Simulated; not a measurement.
# Calculations on LaZr15O32 and related structures

Part 1: Relaxation

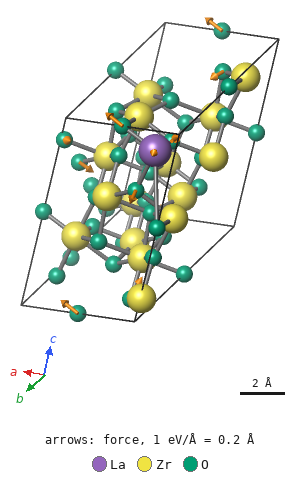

Starting geometry of a defect cell of composition LaZr$_{15}$O$_{32}$ (cell charge −1) with the computed forces as orange arrows. A ball-and-stick model of the cell of the calculation, reduced to other axes (origin shifted), seen from a free direction. Lengths and directions refer to the drawn axes.

Theory: DFT, PBE, plane-wave PAW, default files, scalar-relativistic.

Input file:
```yaml
crystal:
  lattice:
    - [-5.9964618041, 5.2023, 5.2551587544]
    - [4.3009381959, -5.2023, 5.2551587544]
    - [5.9964618041, 5.2023, -5.2551587544]
  atoms:
    - { symbol: La, position: [0.12435, 0.2426, 0.15795] }
    - { symbol: Zr, position: [0.62435, 0.7426, 0.15795] }
    - { symbol: Zr, position: [0.62435, 0.2426, 0.65795] }
    - { symbol: Zr, position: [0.12435, 0.7426, 0.65795] }
    - { symbol: Zr, position: [0.41535, 0.5074, 0.63175] }
    - { symbol: Zr, position: [0.91535, 0.0074, 0.63175] }
    - { symbol: Zr, position: [0.91535, 0.5074, 0.13175] }
    - { symbol: Zr, position: [0.41535, 0.0074, 0.13175] }
    - { symbol: Zr, position: [0.87565, 0.7574, 0.84205] }
    - { symbol: Zr, position: [0.37565, 0.2574, 0.84205] }
    - { symbol: Zr, position: [0.37565, 0.7574, 0.34205] }
    - { symbol: Zr, position: [0.87565, 0.2574, 0.34205] }
    - { symbol: Zr, position: [0.58465, 0.4926, 0.36825] }
    - { symbol: Zr, position: [0.08465, 0.9926, 0.36825] }
    - { symbol: Zr, position: [0.08465, 0.4926, 0.86825] }
    - { symbol: Zr, position: [0.58465, 0.9926, 0.86825] }
    - { symbol: O, position: [0.61755, 0.4641, 0.60245] }
    - { symbol: O, position: [0.11755, 0.9641, 0.60245] }
    - { symbol: O, position: [0.11755, 0.4641, 0.10245] }
    - { symbol: O, position: [0.61755, 0.9641, 0.10245] }
    - { symbol: O, position: [0.13835, 0.2859, 0.40345] }
    - { symbol: O, position: [0.63835, 0.7859, 0.40345] }
    - { symbol: O, position: [0.63835, 0.2859, 0.90345] }
    - { symbol: O, position: [0.13835, 0.7859, 0.90345] }
    - { symbol: O, position: [0.38245, 0.5359, 0.39755] }
    - { symbol: O, position: [0.88245, 0.0359, 0.39755] }
    - { symbol: O, position: [0.88245, 0.5359, 0.89755] }
    - { symbol: O, position: [0.38245, 0.0359, 0.89755] }
    - { symbol: O, position: [0.86165, 0.7141, 0.59655] }
    - { symbol: O, position: [0.36165, 0.2141, 0.59655] }
    - { symbol: O, position: [0.36165, 0.7141, 0.09655] }
    - { symbol: O, position: [0.86165, 0.2141, 0.09655] }
    - { symbol: O, position: [0.3389, 0.20785, 0.20045] }
    - { symbol: O, position: [0.8389, 0.70785, 0.20045] }
    - { symbol: O, position: [0.8389, 0.20785, 0.70045] }
    - { symbol: O, position: [0.3389, 0.70785, 0.70045] }
    - { symbol: O, position: [0.4926, 0.54215, 0.88105] }
    - { symbol: O, position: [0.9926, 0.04215, 0.88105] }
    - { symbol: O, position: [0.9926, 0.54215, 0.38105] }
    - { symbol: O, position: [0.4926, 0.04215, 0.38105] }
    - { symbol: O, position: [0.6611, 0.79215, 0.79955] }
    - { symbol: O, position: [0.1611, 0.29215, 0.79955] }
    - { symbol: O, position: [0.1611, 0.79215, 0.29955] }
    - { symbol: O, position: [0.6611, 0.29215, 0.29955] }
    - { symbol: O, position: [0.5074, 0.45785, 0.11895] }
    - { symbol: O, position: [0.0074, 0.95785, 0.11895] }
    - { symbol: O, position: [0.0074, 0.45785, 0.61895] }
    - { symbol: O, position: [0.5074, 0.95785, 0.61895] }
total_charge: -1
kpoints:
  mp_grid: { grid: [3, 3, 3] }
scf:
  occupations: { method: fermi_dirac, width: 0.01 }
hamiltonian:
  xc: pbe
  pseudopotentials: { kind: paw }
output:
  forces: true
  stress: true
  populations: true
  efg:
    quadrupole_moments_barn: { La: 0.206, Zr: -0.176, O: -0.02558 }
    contact_densities: true
relax:
  f_tol: 0.03
  max_steps: 40
```

Command:
```bash
dft run input.yaml --threads 4 --pin off --max-ram 8192MiB --backend cpu --events-out ev --progress --plain --runs-dir out
```

What follows when this structure is relaxed?

Answer. It isn't relaxed: the largest force vector, on O33, is 5.94 eV/Å. The final displacements follow the starting forces only in part (cosine between the two patterns 0.58). O38 moves most: 0.35 Å along [2 −1 3]. Largest moves by element: O 0.35 Å, La 0.11 Å, Zr 0.07 Å. The cell stays as it was. Some distances before and after: La1–O21 2.173 → 2.428 Å, La1–O46 2.158 → 2.411 Å, La1–O33 2.054 → 2.267 Å, La1–O38 2.064 → 2.237 Å. Bond angles that change, for instance: La1–O38–Zr6 145.2° → 133.5°, Zr9–O46–Zr14 145.2° → 154.2°, La1–O19–Zr15 132.8° → 124.0°. After 5 geometry steps the energy has fallen by 2.881 eV per cell of the calculation. The largest force component goes from 4.8 to 0.027 eV/Å. The run took 3.4 min on 4 threads of AMD EPYC 9R14 (Zen 4), with other jobs on the host, peak memory 4.1 GiB.

Limits of the set-up: the cell is charged, on a uniform background, and energies carry no finite-size correction.

Part 2: Relaxation

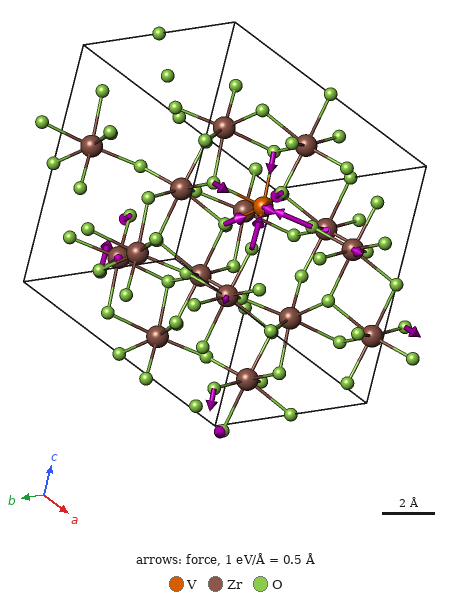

Starting geometry of a defect cell of composition Zr15VO32 (cell charge +1) with the computed forces as purple arrows. Style: ball-and-stick. Shown: the cell of the calculation (origin shifted), from a free direction.

These are results of DFT, PBE, plane-wave PAW, default files, scalar-relativistic, not measurements. Settings: plane-wave cutoff 420 eV; k-point mesh 3 × 3 × 3; occupations fermi dirac; smearing width 0.01 eV; no spin polarisation; atoms relaxed in a fixed cell; force threshold 0.03 eV/Å; at most 40 steps.

Q: Is this structure relaxed? If not, where do the atoms go?

A: It isn't relaxed: the largest force vector, on an O atom, is 3.36 eV/Å. The final displacements follow the starting forces only in part (cosine between the two patterns 0.52). After 8 geometry steps the energy has fallen by 1.652 eV per cell of the calculation. Largest force component: 2.7 eV/Å at the start, 0.025 eV/Å at the end. The atom that moves furthest is an O atom (0.35 Å along [1 −3 2]). By element the largest moves are O 0.35 Å, V 0.19 Å, Zr 0.10 Å. The cell stays as it was. Near-neighbour distances that change, for instance: O–V 2.267 → 2.667 Å, O–V 2.054 → 1.730 Å, O–Zr 2.236 → 2.558 Å, O–V 2.064 → 1.767 Å. Bond angles that change, for instance: V–O–Zr 108.1° → 120.3°, V–O–Zr 109.8° → 120.7°, Zr–O–Zr 104.0° → 94.4°. Cost: 4.9 min on 4 threads of Intel(R) Xeon(R) 6975P-C (Granite Rapids), on a shared host, peak memory 4 GiB.

Limits of the set-up: the cell is charged, on a uniform background, and energies carry no finite-size correction.

Part 3: Defect

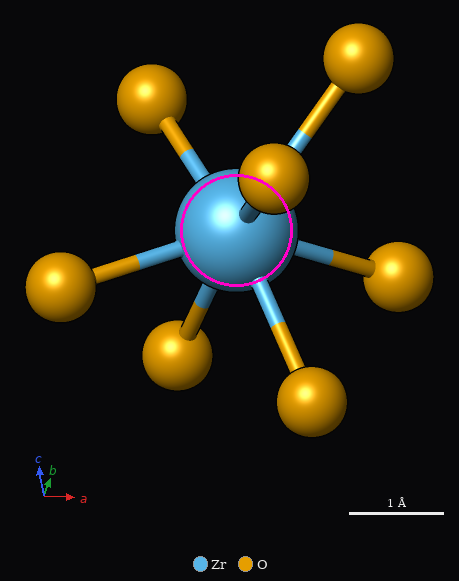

Perfect ZrO$_{2}$. The picture is a ball-and-stick view of the atoms within 3.3 Å of one point, seen from a free direction.

The calculation used DFT, PBE, plane-wave PAW, default files, scalar-relativistic. (plane-wave cutoff 420 eV; k-point mesh 3 × 3 × 3; occupations fermi dirac; smearing width 0.01 eV; no spin polarisation) A uniform background neutralises the charged cell. The axes drawn are those of the host's conventional cell.

A zirconium atom is replaced by lanthanum at the ringed place, in charge state −1. The supercell has 48 sites, and the atoms are relaxed at the host's cell.

### Predict the relaxed surroundings of the defect.

In the host the Zr atom has 7 O at 2.05 to 2.27 Å; the La atom ends with 7 O at 2.24 to 2.44 Å. Of the host's atoms, an oxygen atom moves furthest from its site, by 0.35 Å. The La atom itself moves about 0.10 Å from where it was put, the exact value depending on how a shift of the host is counted. Relaxing the atoms from the host's sites lowers the energy by 2.88 eV.

The relaxed defect, seen from the same direction:

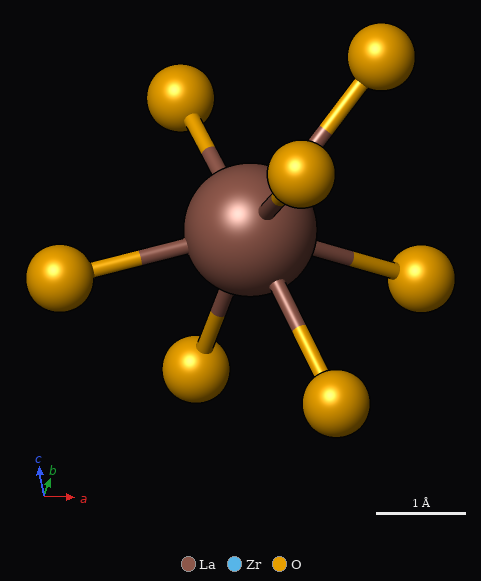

Limits of the set-up: the cell is charged, on a uniform background, and energies carry no finite-size correction.

Part 4: Defect

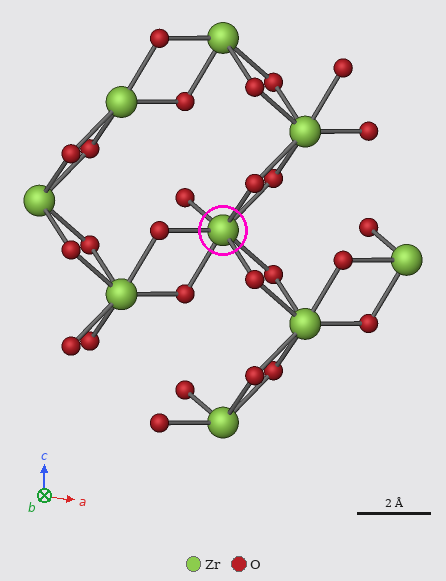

Perfect ZrO$_{2}$. Style: ball-and-stick. Shown: the atoms within 6.0 Å of one point, in a slice 3.4 Å thick across the line of sight, along the b axis.

Computed with an electronic-structure code, DFT, PBE, plane-wave PAW, default files, scalar-relativistic. Set-up: plane-wave cutoff 420 eV; k-point mesh 3 × 3 × 3; occupations fermi dirac; smearing width 0.01 eV; no spin polarisation. A uniform background neutralises the charged cell. The axes drawn are those of the host's conventional cell.

A zirconium atom is replaced by vanadium at the ringed place, in charge state +1. The supercell has 48 sites, and the atoms are relaxed at the host's cell.

Predict the relaxed surroundings of the defect.

In the host the Zr atom has 7 O at 2.05 to 2.27 Å; the V atom ends with 5 O at 1.73 to 2.04 Å. Of the host's atoms, an oxygen atom moves furthest from its site, by 0.35 Å. The V atom itself moves about 0.18 Å from where it was put, the exact value depending on how a shift of the host is counted. Relaxing the atoms from the host's sites lowers the energy by 1.65 eV.

The relaxed defect, seen from the same direction:

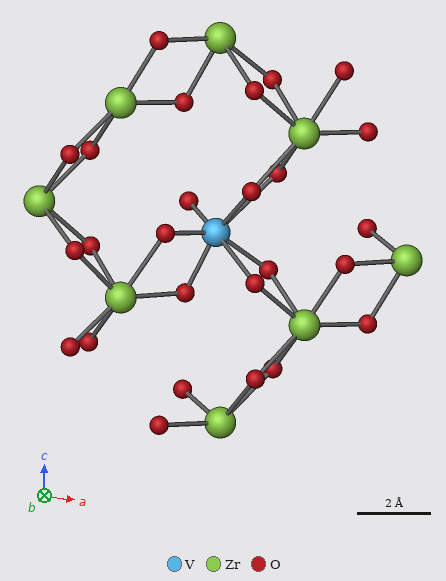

Limits of the set-up: the cell is charged, on a uniform background, and energies carry no finite-size correction.
